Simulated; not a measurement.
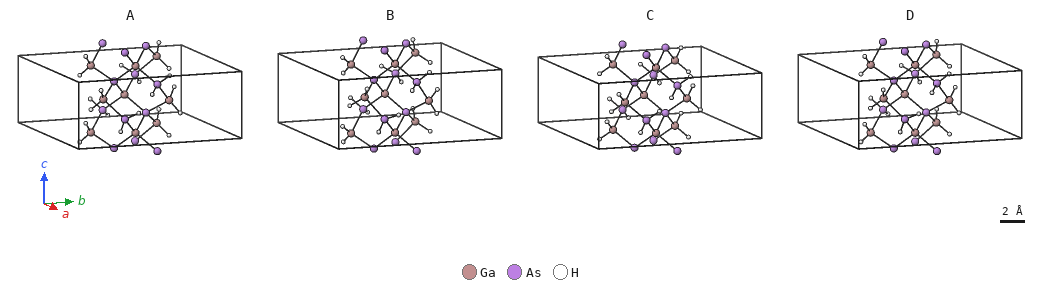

4 geometries from one relaxation of a wire of composition Ga$_{3}$As$_{3}$H$_{8}$, in shuffled order. Style: ball-and-stick. Shown: the cell of the calculation, with the vacuum cut short, slightly off an axis.

Case: wire along [0 0 1], 12 atoms a period, capped with H.

Level of theory: DFT PBE, scalar-relativistic, plane waves, PAW. (plane-wave cutoff 420 eV; k-point mesh 1 × 1 × 10; occupations gaussian; smearing width 0.05 eV; no spin polarisation; cell relaxed at fixed a, b, alpha, beta, gamma; force threshold 0.02 eV/Å; at most 45 steps)

**Order the frames from highest to lowest energy.**

C, A, D, B. They are steps 0, 2, 3, 9, at +1.980 eV per cell of the calculation, +0.294 eV per cell of the calculation, +0.113 eV per cell of the calculation relative to the last. The largest moves relative to the structure's centre, 0.82 Å, are those of H atoms. By element the largest moves are H 0.82 Å, Ga 0.41 Å, As 0.30 Å. Along the periodic axis the drawn cell goes c 5.745 → 6.051 Å (+5.3 %). Among the contacts that change: As–Ga 2.488 → 2.572 Å, As–Ga 2.488 → 2.453 Å, As–Ga 2.488 → 2.505 Å, Ga–H 1.570 → 1.565 Å. Among the angles between lasting bonds that change: H–Ga–H 109.5° → 125.7°, Ga–As–Ga 109.5° → 125.4°, H–As–H 109.5° → 96.6°. Over 8 accepted moves (9 points after the start) the energy falls by 1.980 eV per cell of the calculation. The largest force component goes from 1 to 0.02 eV/Å. At 1 point the geometry stayed and the basis and grid were re-selected for the new cell (energy shift of 16.8 meV per cell of the calculation at most each time). Cost: 6.9 min on 4 threads of Intel(R) Xeon(R) Platinum 8259CL CPU @ 2.50GHz (Skylake/Cascade Lake), on a shared host, peak memory 4.3 GiB.
